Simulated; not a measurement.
# WS2: 5 runs along one coordinate

System: WS2 (P-6m2, 3 atoms in the cell).
Method: Kohn-Sham DFT of a periodic cell, PBEsol, all-electron LAPW, scalar-relativistic, no spin polarisation.

The 5 runs differ only in the geometry, by a strain of the cell at fixed fractional positions. Against run 3, the strain is εxx = η and εyy = η. The structure derives from a Materials Project entry.

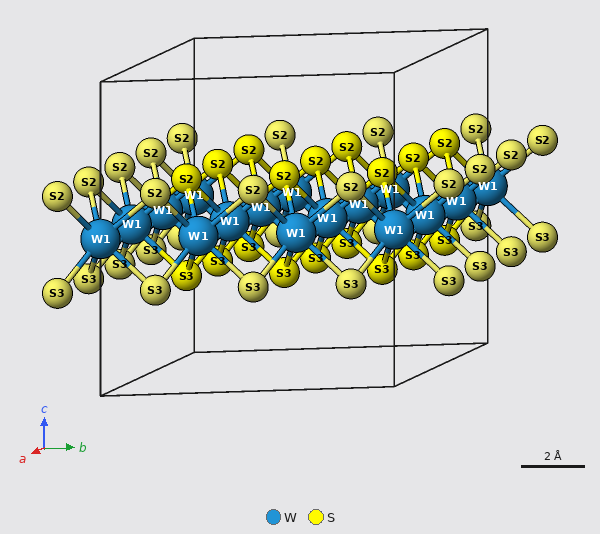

Figure 1. The structure of run 3 (ball-and-stick view of the 3 × 3 repeat of the cell, with the vacuum cut short, seen slightly off an axis; neighbours outside the cell are drawn fainter; atoms are numbered from 1 in the order of the input). An atom can appear more than once, as a periodic image.

**Input of run 3**
```yaml
crystal:
  lattice:
    - [3.1835163552, 0.0, 0.0]
    - [-1.5917581776, 2.7570060369, 0.0]
    - [0.0, 0.0, 16.95057789]
  atoms:
    - { symbol: W, position: [0.0, 0.0, 0.0] }
    - { symbol: S, position: [0.3333333333, 0.6666666667, 0.09200051] }
    - { symbol: S, position: [0.3333333333, 0.6666666667, 0.90799949] }
kpoints:
  mp_grid: { grid: [10, 10, 2] }
  band_path:
    path:
      - [0.0, 0.0, 0.0]
      - [0.5, 0.0, 0.0]
      - [0.3333333333, 0.3333333333, 0.0]
      - [0.0, 0.0, 0.0]
      - [0.0, 0.0, 0.5]
      - [0.5, 0.0, 0.5]
      - [0.3333333333, 0.3333333333, 0.5]
      - [0.0, 0.0, 0.5]
    npoints: 10
scf:
  occupations: { method: fermi_dirac, width: 0.05 }
hamiltonian:
  xc: pbesol
  pseudopotentials: { kind: all_electron, lapw: { basis_error: 0.002 } }
output:
  forces: true
  stress: true
  eigenvalues: true
```

Command:
```bash
dft run input.yaml --threads 2 --pin off --max-ram 8192MiB --backend cpu --events-out ev --progress --plain --runs-dir out
```

Run 2 differs from it as follows:
```diff
-    - [3.1835163552, 0.0, 0.0]
-    - [-1.5917581776, 2.7570060369, 0.0]
+    - [3.1198460281, 0.0, 0.0]
+    - [-1.559923014, 2.7018659162, 0.0]
```

**Results, with one run withheld**

```tsv
run	strain parameter η (%)	free energy per atom, from the lowest run given (meV)	pressure (GPa)	gap on the mesh (eV)
1	−4.0000	36.15	4.31	2.28
2	−2.0000	?	?	?
3	0.0000	0.00	−1.06	1.99
4	2.0000	32.34	−3.04	1.63
5	4.0000	91.93	−4.64	1.32
```

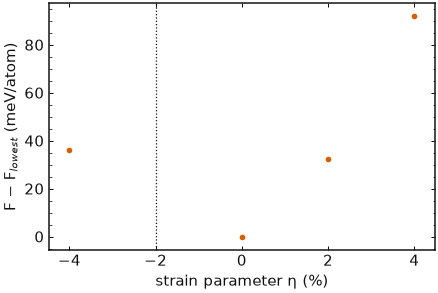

Figure 2. Free energy per atom of the runs given; the dotted line marks run 2.

Fit the runs given and predict run 2.

A quadratic polynomial in the coordinate, fitted to the 4 runs given, misses them by at most 1.39 meV per atom. With x = η − 0.5000, it reads F = 5.5574 + 11.008 x + 3.9483 x² (meV per atom). At run 2 it gives 2.71 meV per atom, and the run itself gives −0.48. The fit has its minimum at η = −0.8940 %. The gap on the mesh lies between 1.32 eV (run 5) and 2.30 eV (run 2); run 2 has 2.30 eV. These are gaps of this functional on this mesh, which can miss the band edges; they aren't the measured gap.

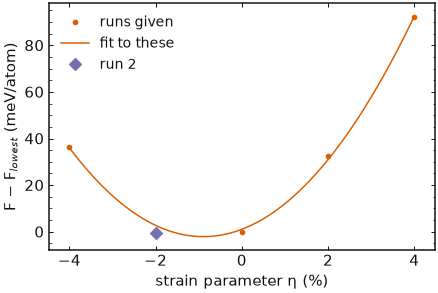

Figure 3. The fit and the withheld run.

**Output, shortened to warnings, some set-up lines, iterations and results (run 2)**
```
Basis set: ecut = 267.35079629074096 eV, 1359 PW (Γ), exchange–correlation at level 2
Symmetry: 12 space group operations
k-points: 28 of 200 (time reversal used)
Initial density: superposition of atomic densities (neutral atoms: chi_scale 0, normalization atom)
[...]
SCF iter   1: F=—  HF=-460768.146897 eV  |F-HF|=—  |Δ(HF+E_count)|=         —  Δρ=2.27e-2  dr2=9.86e-1  ethr=1.48e-3  ⟨swp⟩=2.4  Hψ=7345  notcnv=0
SCF iter   2: F=—  HF=-460767.749451 eV  |F-HF|=—  |Δ(HF+E_count)|=   3.97e-1  Δρ=8.78e-3  dr2=1.61e-1  ethr=1.48e-3  ⟨swp⟩=3.2  Hψ=3709  notcnv=0
SCF iter   3: F=—  HF=-460767.737971 eV  |F-HF|=—  |Δ(HF+E_count)|=   1.15e-2  Δρ=6.67e-3  dr2=1.35e-1  ethr=2.44e-4  ⟨swp⟩=3.1  Hψ=3673  notcnv=0
SCF iter   4: F=—  HF=-460767.706624 eV  |F-HF|=—  |Δ(HF+E_count)|=   3.13e-2  Δρ=2.49e-3  dr2=8.24e-3  ethr=1.25e-5  ⟨swp⟩=2.0  Hψ=5606  notcnv=0
SCF iter   5: F=—  HF=-460767.706150 eV  |F-HF|=—  |Δ(HF+E_count)|=         —  Δρ=5.66e-4  dr2=3.96e-4  ethr=1.25e-5  ⟨swp⟩=2.0  Hψ=3139  notcnv=0
SCF iter   6: F=—  HF=-460767.706025 eV  |F-HF|=—  |Δ(HF+E_count)|=   1.25e-4  Δρ=1.83e-4  dr2=4.27e-5  ethr=6.00e-7  ⟨swp⟩=2.5  Hψ=3155  notcnv=0
SCF iter   7: F=—  HF=-460767.706045 eV  |F-HF|=—  |Δ(HF+E_count)|=   2.01e-5  Δρ=2.04e-5  dr2=6.63e-7  ethr=6.47e-8  ⟨swp⟩=3.0  Hψ=3279  notcnv=0
SCF iter   8: F=-460767.706045 eV  HF=-460767.706045 eV  |F-HF|=6.82e-8  |Δ(HF+E_count)|=   1.04e-7  Δρ=7.38e-6  dr2=5.29e-8  ethr=1.00e-9  ⟨swp⟩=3.0  Hψ=3304  notcnv=0
SCF 1 converged in 8 iterations: F = -460767.706045 eV  dr2 = 5.29e-8
NSCF: frozen V_eff on 71 k-points
SCF converged after 8 iterations
Free energy (F): -460767.706045 eV
Harris-Foulkes:  -460767.706045 eV  (|F-HF|=6.82e-8)
Internal energy: -460767.706045 eV  (E = F + TS)
E sigma→0 (E₀):  -460767.706045 eV
Fermi energy:    2.424586 eV
--- Per-component energies (eV) ---
  E_band       = -5717.852898
  E_kinetic    = 513483.243582
  E_xc         = -10066.438532
  E_electrostatic = -964184.511096  (all electrons and nuclei)
  E_smearing   = -0.000000  (= −TS)
  E_closure    = 0.000000  (closes the sum)
  E_atoms      = -460744.039139  (free atoms, spherical and without spin; not in F)
  Σ components = -460767.706045   (vs F -460767.706045, Δ=0.00e0)
  Basis errors (estimates in eV, not in F): energy 9.2e-4 per atom: plane waves 8.4e-4 (5.0e-4 summed), levels above the bands 2.5e-52, relativity 6.2e-8, radial functions 7.4e-5, core shells 2.6e-6; eigenvalues (radial functions only) 4.5e-6; not estimated: angular momenta, meshes, grids; target …
--- Forces (eV/Å), atoms counted from 1 ---
  atom   1  W     -0.00000000     0.00000000     0.00000000
  atom   2  S      0.00000000     0.00000000     0.35510910
  atom   3  S     -0.00000000     0.00000000    -0.35510910
  max |Σ_I F_I| component: 5.55e-17 eV/Å
--- Stress (GPa, compression-positive) ---
        1.418171       0.000000       0.000000
        0.000000       1.418171      -0.000000
        0.000000      -0.000000       1.245985
  P = ⅓ Tr σ = 1.3608 GPa (13.608 kbar)
```

Notes: Spin–orbit coupling is left out, which matters for W.

Cost: 5 timed runs behind this (PBEsol band structure; inputs of 3 atoms) needed 13 to 15 s of wall time each (median 14 s), on 2 threads of AMD EPYC 9R45 (Zen 5). The hosts were shared, and the program was a development build.
